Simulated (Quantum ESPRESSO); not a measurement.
# Cu: geometry relaxation

The run: geometry relaxation of Cu (2 atoms in the cell). Method and program: Kohn-Sham DFT of a periodic cell, PBEsol with D3(BJ), GBRV 1.5 LDA, no spin polarisation (Quantum ESPRESSO 7.5).

The structure derives from an entry of the Crystallography Open Database.

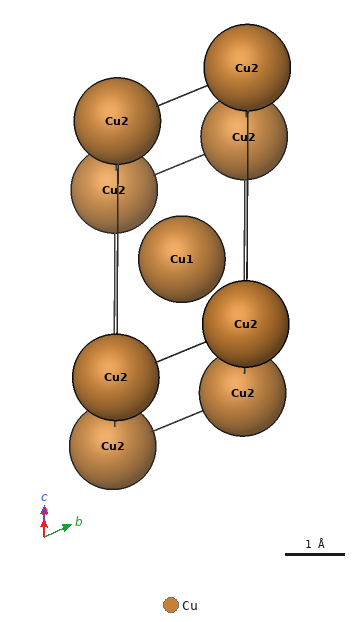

**Figure 1.** The input geometry (spheres-only view of the cell of the calculation, seen at an oblique angle; atoms are numbered from 1 in the order of the input). An atom can appear more than once, as a periodic image.

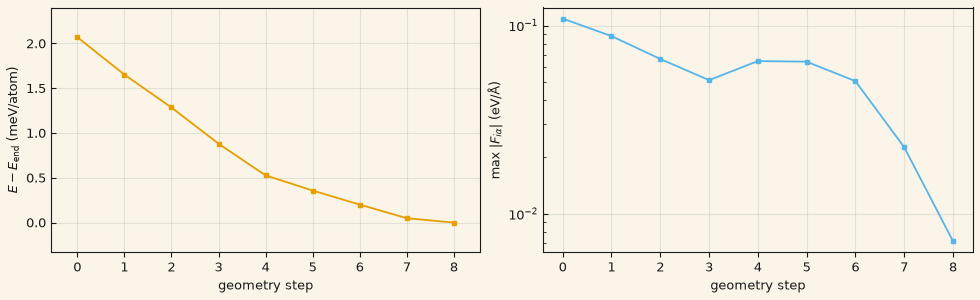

**Figure 2.** Progress of the relaxation, step by step (steps are counted from 0).

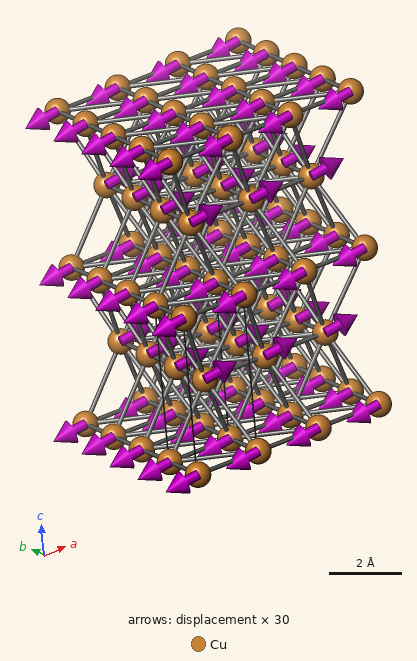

**Figure 3.** The starting structure with the displacements as pink arrows, magnified 30 times (ball-and-stick view of the cell of the calculation, repeated 3 × 4 × 2, seen slightly off an axis). Over 8 geometry steps the energy falls by 2.1 meV per atom. Largest force component: 0.11 eV/Å at the start, 0.0072 eV/Å at the end. The largest moves, 0.036 Å, are those of Cu1 and Cu2. The lattice vectors keep their values. Among the contacts that change: Cu1–Cu2 2.609 → 2.554 Å. The space group (tolerance 0.01 Å) goes from C2/m (No. 12) to Fm-3m (No. 225). (Atoms are counted from 1 in the order of the input.)

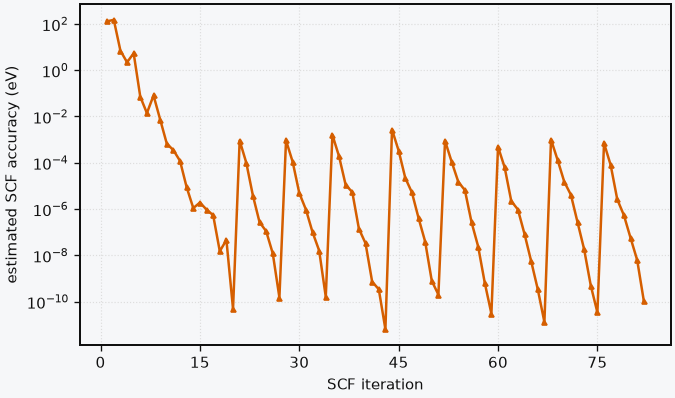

**Figure 4.** Convergence of the self-consistent field: estimated SCF accuracy against the iteration. The field takes 82 iterations in all.

These pictures come from the run below.

## Input file
```
&CONTROL
  calculation = 'relax'
  prefix = 'pwscf'
  outdir = './tmp'
  pseudo_dir = './pseudo'
  tprnfor = .true.
  disk_io = 'low'
  nstep = 40
  forc_conv_thr = 0.0004
  etot_conv_thr = 1d-05
/
&SYSTEM
  ibrav = 0
  nat = 2
  ntyp = 1
  ecutwfc = 45
  ecutrho = 360
  nbnd = 27
  input_dft = 'pbesol'
  occupations = 'smearing'
  smearing = 'fd'
  degauss = 0.00367493
  vdw_corr = 'grimme-d3'
  dftd3_version = 4
/
&ELECTRONS
  conv_thr = 4d-10
  electron_maxstep = 120
  mixing_beta = 0.5
/
&IONS
  ion_dynamics = 'bfgs'
/
ATOMIC_SPECIES
Cu    63.5460 cu_lda_v1.2.uspp.F.UPF
CELL_PARAMETERS angstrom
   0.0000000000   -1.8075000000   -1.8075000000
  -1.8075000000    0.0000000000   -1.8075000000
   1.8075000000    1.8075000000   -3.6150000000
ATOMIC_POSITIONS crystal
Cu     0.4855524900    0.5076089500    0.4979456400
Cu     0.0144475100    0.9923910500    0.0020543600
K_POINTS automatic
7 7 4 0 0 0
```

Launch command:
```bash
OMP_NUM_THREADS=1 pw.x -in pw.in > pw.out
```

## What the program printed
```
This program is part of the open-source Quantum ESPRESSO suite
     for quantum simulation of materials; please cite
         "P. Giannozzi et al., J. Phys.:Condens. Matter 21 395502 (2009);
         "P. Giannozzi et al., J. Phys.:Condens. Matter 29 465901 (2017);
         "P. Giannozzi et al., J. Chem. Phys. 152 154105 (2020);
          URL
     in publications or presentations arising from this work. More details at

     IMPORTANT: XC functional enforced from input :
     Exchange-correlation= PBESOL
                           (   1   4  10   8   0   0   0)
     Any further DFT definition will be discarded
     Please, verify this is what you really want

     Message from routine setup:
     using ibrav=0 with symmetry is DISCOURAGED, use correct ibrav instead

     G-vector sticks info
     --------------------
     sticks:   dense  smooth     PW     G-vecs:    dense   smooth      PW
     Sum         583     295     97                18461     6561    1297

     Using Slab Decomposition

     bravais-lattice index     =            0
     lattice parameter (alat)  =       4.8305  a.u.
     unit-cell volume          =     159.4012 (a.u.)^3
     number of atoms/cell      =            2
     number of atomic types    =            1
     number of electrons       =        38.00
     number of Kohn-Sham states=           27
     kinetic-energy cutoff     =      45.0000  Ry
     charge density cutoff     =     360.0000  Ry
     scf convergence threshold =      4.0E-10
     mixing beta               =       0.5000
     number of iterations used =            8  plain     mixing
     energy convergence thresh.=      1.0E-05
     force convergence thresh. =      4.0E-04
     Exchange-correlation= PBESOL
                           (   1   4  10   8   0   0   0)
     nstep                     =           40

     celldm(1)=   4.830501  celldm(2)=   0.000000  celldm(3)=   0.000000
     celldm(4)=   0.000000  celldm(5)=   0.000000  celldm(6)=   0.000000

     crystal axes: (cart. coord. in units of alat)
               a(1) = (   0.000000  -0.707107  -0.707107 )
               a(2) = (  -0.707107   0.000000  -0.707107 )
               a(3) = (   0.707107   0.707107  -1.414214 )

     reciprocal axes: (cart. coord. in units 2 pi/alat)
               b(1) = (  0.353553 -1.060660 -0.353553 )
               b(2) = ( -1.060660  0.353553 -0.353553 )
               b(3) = (  0.353553  0.353553 -0.353553 )

     PseudoPot. # 1 for Cu read from file:
     cu_lda_v1.2.uspp.F.UPF
     Pseudo is Ultrasoft + core correction, Zval = 19.0
     Generated by new atomic code, or converted to UPF format
     Using radial grid of  867 points,  6 beta functions with:
                l(1) =   0
                l(2) =   0
                l(3) =   1
                l(4) =   1
                l(5) =   2
                l(6) =   2
     Q(r) pseudized with  8 coefficients,  rinner =    1.150   1.150   1.150
                                                       1.150   1.150

     atomic species   valence    mass     pseudopotential
     Cu               19.00    63.54600     Cu( 1.00)

      2 Sym. Ops., with inversion, found ( 1 have fractional translation)

   Cartesian axes

     site n.     atom                  positions (alat units)
         1        Cu     tau(   1) = (  -0.0068330   0.0087633  -1.4064727  )
         2        Cu     tau(   2) = (  -0.7002738  -0.0087633  -0.7148477  )

     --------------------------------------------
     DFT-D3 Dispersion Correction (3-body terms):
     --------------------------------------------
       Reference C6 values for interpolation:

         atom   Coordination number   C6
         Cu         0.000           674.36
         Cu         0.958           349.99

       Values used:

         atom   Coordination number  R0_AB[au]  C6      C8
         Cu         8.586            3.119    349.99  28675.33
         Cu         8.586            3.119    349.99  28675.33

         Molecular C6 ( Ry / a.u.^6 ) =      1399.98

     number of k points=   255  Fermi-Dirac smearing, width (Ry)=  0.0037

     Number of k-points >= 100: set verbosity='high' to print them.

     Dense  grid:    18461 G-vectors     FFT dimensions: (  30,  30,  54)

     Smooth grid:     6561 G-vectors     FFT dimensions: (  24,  24,  36)

     Check: negative core charge=   -0.000001

     Initial potential from superposition of free atoms

     starting charge      36.0000, renormalised to      38.0000
     Starting wfcs are   26 randomized atomic wfcs +    1 random wfcs

     Self-consistent Calculation

     iteration #  1     ecut=    45.00 Ry     beta= 0.50
     Davidson diagonalization with overlap
     ethr =  1.00E-02,  avg # of iterations =  5.5

     total energy              =    -802.57325834 Ry
     estimated scf accuracy    <       9.81316214 Ry

     iteration #  2     ecut=    45.00 Ry     beta= 0.50
     Davidson diagonalization with overlap
     ethr =  1.00E-02,  avg # of iterations =  3.0

     total energy              =    -806.34526508 Ry
     estimated scf accuracy    <      10.86340084 Ry

     iteration #  3     ecut=    45.00 Ry     beta= 0.50
     Davidson diagonalization with overlap
     ethr =  1.00E-02,  avg # of iterations =  2.0

     total energy              =    -807.47089761 Ry
     estimated scf accuracy    <       0.51361432 Ry

     iteration #  4     ecut=    45.00 Ry     beta= 0.50
     Davidson diagonalization with overlap
     ethr =  1.35E-03,  avg # of iterations =  1.2

     total energy              =    -807.52710780 Ry
     estimated scf accuracy    <       0.15890271 Ry

     iteration #  5     ecut=    45.00 Ry     beta= 0.50
     Davidson diagonalization with overlap
     ethr =  4.18E-04,  avg # of iterations =  1.3

     total energy              =    -807.41184812 Ry
     estimated scf accuracy    <       0.39555755 Ry

     iteration #  6     ecut=    45.00 Ry     beta= 0.50
     Davidson diagonalization with overlap
     ethr =  4.18E-04,  avg # of iterations =  2.1

     total energy              =    -807.46248239 Ry
     estimated scf accuracy    <       0.00518291 Ry

     iteration #  7     ecut=    45.00 Ry     beta= 0.50
     Davidson diagonalization with overlap
     ethr =  1.36E-05,  avg # of iterations =  3.1

     total energy              =    -807.46323383 Ry
     estimated scf accuracy    <       0.00103833 Ry

     iteration #  8     ecut=    45.00 Ry     beta= 0.50
     Davidson diagonalization with overlap
     ethr =  2.73E-06,  avg # of iterations =  3.3

     total energy              =    -807.46302279 Ry
     estimated scf accuracy    <       0.00595001 Ry

     iteration #  9     ecut=    45.00 Ry     beta= 0.50
     Davidson diagonalization with overlap
     ethr =  2.73E-06,  avg # of iterations =  2.0

     total energy              =    -807.46334510 Ry
     estimated scf accuracy    <       0.00054075 Ry

     iteration # 10     ecut=    45.00 Ry     beta= 0.50
     Davidson diagonalization with overlap
     ethr =  1.42E-06,  avg # of iterations =  1.7

     total energy              =    -807.46338588 Ry
     estimated scf accuracy    <       0.00004888 Ry

[... 62 further cycles ...]
     iteration #  6     ecut=    45.00 Ry     beta= 0.50
     Davidson diagonalization with overlap
     ethr =  4.91E-11,  avg # of iterations =  2.0

     total energy              =    -807.46368053 Ry
     estimated scf accuracy    <          1.3E-09 Ry

     iteration #  7     ecut=    45.00 Ry     beta= 0.50
     Davidson diagonalization with overlap
     ethr =  3.36E-12,  avg # of iterations =  2.3

     total energy              =    -807.46368053 Ry
     estimated scf accuracy    <          3.6E-11 Ry

     iteration #  8     ecut=    45.00 Ry     beta= 0.50
     Davidson diagonalization with overlap
     ethr =  1.00E-13,  avg # of iterations =  2.8

     End of self-consistent calculation

     Number of k-points >= 100: set verbosity='high' to print the bands.

     the Fermi energy is    15.8692 ev

!    total energy              =    -807.46368053 Ry
     estimated scf accuracy    <          2.5E-12 Ry
     smearing contrib. (-TS)   =      -0.00020017 Ry
     internal energy E=F+TS    =    -807.46348036 Ry

     The total energy is F=E-TS. E is the sum of the following terms:
     one-electron contribution =    -537.30109206 Ry
     hartree contribution      =     291.32378375 Ry
     xc contribution           =     -76.85267178 Ry
     ewald contribution        =    -484.56680867 Ry
     DFT-D3 Dispersion         =      -0.06669160 Ry

     convergence has been achieved in   8 iterations

     Forces acting on atoms (cartesian axes, Ry/au):

     atom    1 type  1   force =    -0.00082747   -0.00087851    0.00082343
     atom    2 type  1   force =     0.00082747    0.00087851   -0.00082343

     Total force =     0.002066     Total SCF correction =     0.000008
     Energy error            =      2.2E-05 Ry
     Gradient error          =      8.8E-04 Ry/Bohr

     number of scf cycles    =   8
     number of bfgs steps    =   7

     energy             old  =    -807.4636581374 Ry
     energy             new  =    -807.4636805326 Ry

     CASE: energy            _new < energy            _old

     new trust radius        =       0.0048639275 bohr
     new conv_thr            =            8.8E-12 Ry

ATOMIC_POSITIONS (crystal)
Cu               0.5004381632        0.4997131247        0.5001726854
Cu              -0.0004381632        1.0002868753       -0.0001726854

     NEW-OLD atomic charge density approx. for the potential

     Self-consistent Calculation

     iteration #  1     ecut=    45.00 Ry     beta= 0.50
     Davidson diagonalization with overlap
     ethr =  1.00E-06,  avg # of iterations =  4.1

     total energy              =    -807.46367102 Ry
     estimated scf accuracy    <       0.00005137 Ry

     iteration #  2     ecut=    45.00 Ry     beta= 0.50
     Davidson diagonalization with overlap
     ethr =  1.35E-07,  avg # of iterations =  2.0

     total energy              =    -807.46368652 Ry
     estimated scf accuracy    <       0.00000586 Ry

     iteration #  3     ecut=    45.00 Ry     beta= 0.50
     Davidson diagonalization with overlap
     ethr =  1.54E-08,  avg # of iterations =  1.5

     total energy              =    -807.46368756 Ry
     estimated scf accuracy    <       0.00000019 Ry

     iteration #  4     ecut=    45.00 Ry     beta= 0.50
     Davidson diagonalization with overlap
     ethr =  4.91E-10,  avg # of iterations =  2.3

     total energy              =    -807.46368760 Ry
     estimated scf accuracy    <       0.00000004 Ry

     iteration #  5     ecut=    45.00 Ry     beta= 0.50
     Davidson diagonalization with overlap
     ethr =  1.04E-10,  avg # of iterations =  2.0

     total energy              =    -807.46368761 Ry
     estimated scf accuracy    <          4.2E-09 Ry

     iteration #  6     ecut=    45.00 Ry     beta= 0.50
     Davidson diagonalization with overlap
     ethr =  1.11E-11,  avg # of iterations =  2.0

     total energy              =    -807.46368761 Ry
     estimated scf accuracy    <          4.6E-10 Ry

     iteration #  7     ecut=    45.00 Ry     beta= 0.50
     Davidson diagonalization with overlap
     ethr =  1.21E-12,  avg # of iterations =  2.0

     End of self-consistent calculation

     Number of k-points >= 100: set verbosity='high' to print the bands.

     the Fermi energy is    15.8691 ev

!    total energy              =    -807.46368761 Ry
     estimated scf accuracy    <          8.2E-12 Ry
     smearing contrib. (-TS)   =      -0.00020014 Ry
     internal energy E=F+TS    =    -807.46348748 Ry

     The total energy is F=E-TS. E is the sum of the following terms:
     one-electron contribution =    -537.29562375 Ry
     hartree contribution      =     291.32101677 Ry
     xc contribution           =     -76.85264753 Ry
     ewald contribution        =    -484.56954137 Ry
     DFT-D3 Dispersion         =      -0.06669160 Ry

     convergence has been achieved in   7 iterations

     Forces acting on atoms (cartesian axes, Ry/au):

     atom    1 type  1   force =    -0.00027147   -0.00012804    0.00027878
     atom    2 type  1   force =     0.00027147    0.00012804   -0.00027878

     Total force =     0.000579     Total SCF correction =     0.000037
     Energy error            =      7.1E-06 Ry
     Gradient error          =      2.8E-04 Ry/Bohr

     bfgs converged in   9 scf cycles and   8 bfgs steps
     (criteria: energy <  1.0E-05 Ry, force <  4.0E-04 Ry/Bohr)

     End of BFGS Geometry Optimization

     Final energy             =    -807.4636876124 Ry

     File ./tmp/pwscf.bfgs deleted, as requested
Begin final coordinates

ATOMIC_POSITIONS (crystal)
Cu               0.5004381632        0.4997131247        0.5001726854
Cu              -0.0004381632        1.0002868753       -0.0001726854
End final coordinates

=------------------------------------------------------------------------------=
   JOB DONE.
=------------------------------------------------------------------------------=
```

## Trajectory as extended XYZ (Å, eV, eV/Å), 9 frames, from step=0 to step=8
```
2
Lattice="0.0000 -1.8075 -1.8075 -1.8075 0.0000 -1.8075 1.8075 1.8075 -3.6150" Properties=species:S:1:pos:R:3:forces:R:3 step=0 energy=-10986.09900
Cu   -0.0175    0.0224   -3.5952    0.1024  -0.0102  -0.1088
Cu   -1.7900   -0.0224   -1.8273   -0.1024   0.0102   0.1088
2
Lattice="0.0000 -1.8075 -1.8075 -1.8075 0.0000 -1.8075 1.8075 1.8075 -3.6150" Properties=species:S:1:pos:R:3:forces:R:3 step=1 energy=-10986.09984
Cu   -0.0154    0.0222   -3.5975    0.0818  -0.0236  -0.0879
Cu   -1.7921   -0.0222   -1.8250   -0.0818   0.0236   0.0879
2
Lattice="0.0000 -1.8075 -1.8075 -1.8075 0.0000 -1.8075 1.8075 1.8075 -3.6150" Properties=species:S:1:pos:R:3:forces:R:3 step=2 energy=-10986.10057
Cu   -0.0131    0.0216   -3.5999    0.0608  -0.0366  -0.0665
Cu   -1.7944   -0.0216   -1.8226   -0.0608   0.0366   0.0665
2
Lattice="0.0000 -1.8075 -1.8075 -1.8075 0.0000 -1.8075 1.8075 1.8075 -3.6150" Properties=species:S:1:pos:R:3:forces:R:3 step=3 energy=-10986.10138
Cu   -0.0098    0.0200   -3.6035    0.0323  -0.0513  -0.0372
Cu   -1.7977   -0.0200   -1.8190   -0.0323   0.0513   0.0372
2
Lattice="0.0000 -1.8075 -1.8075 -1.8075 0.0000 -1.8075 1.8075 1.8075 -3.6150" Properties=species:S:1:pos:R:3:forces:R:3 step=4 energy=-10986.10209
Cu   -0.0052    0.0167   -3.6085   -0.0037  -0.0647   0.0001
Cu   -1.8023   -0.0167   -1.8140    0.0037   0.0647  -0.0001
2
Lattice="0.0000 -1.8075 -1.8075 -1.8075 0.0000 -1.8075 1.8075 1.8075 -3.6150" Properties=species:S:1:pos:R:3:forces:R:3 step=5 energy=-10986.10243
Cu   -0.0020    0.0129   -3.6121   -0.0226  -0.0643   0.0202
Cu   -1.8055   -0.0129   -1.8104    0.0226   0.0643  -0.0202
2
Lattice="0.0000 -1.8075 -1.8075 -1.8075 0.0000 -1.8075 1.8075 1.8075 -3.6150" Properties=species:S:1:pos:R:3:forces:R:3 step=6 energy=-10986.10274
Cu    0.0003    0.0080   -3.6149   -0.0296  -0.0507   0.0284
Cu   -1.8078   -0.0080   -1.8076    0.0296   0.0507  -0.0284
2
Lattice="0.0000 -1.8075 -1.8075 -1.8075 0.0000 -1.8075 1.8075 1.8075 -3.6150" Properties=species:S:1:pos:R:3:forces:R:3 step=7 energy=-10986.10304
Cu    0.0015    0.0019   -3.6165   -0.0213  -0.0226   0.0212
Cu   -1.8090   -0.0019   -1.8060    0.0213   0.0226  -0.0212
2
Lattice="0.0000 -1.8075 -1.8075 -1.8075 0.0000 -1.8075 1.8075 1.8075 -3.6150" Properties=species:S:1:pos:R:3:forces:R:3 step=8 energy=-10986.10314
Cu    0.0008   -0.0005   -3.6159   -0.0070  -0.0033   0.0072
Cu   -1.8083    0.0005   -1.8066    0.0070   0.0033  -0.0072
```

## Results in brief

- outcome: converged
- space group (tolerance 0.01 Å): C2/m (12) → Fm-3m (225)
- electrons treated: 38
- free energy: −10986.1031 eV
- Fermi energy: 15.869 eV
- gap on the k-point mesh: none (metallic)
- final volume: 23.62 Å³
- largest force (length of the vector) at the end: 0.011 eV/Å
- final cell: a = 2.556 Å, b = 2.556 Å, c = 4.427 Å, α = 73.22°, β = 73.22°, γ = 60.00°
- hardware: 1 thread of Intel Xeon @ 2.50GHz (Skylake/Cascade Lake), 16 GiB of memory available, shared host
- wall time: 13 min
- peak memory: 0.2 GiB

## Notes

Further notes kept with the run: potentials made for another functional. Points of doubt noted for this run: coarse mesh; potentials made for another functional.
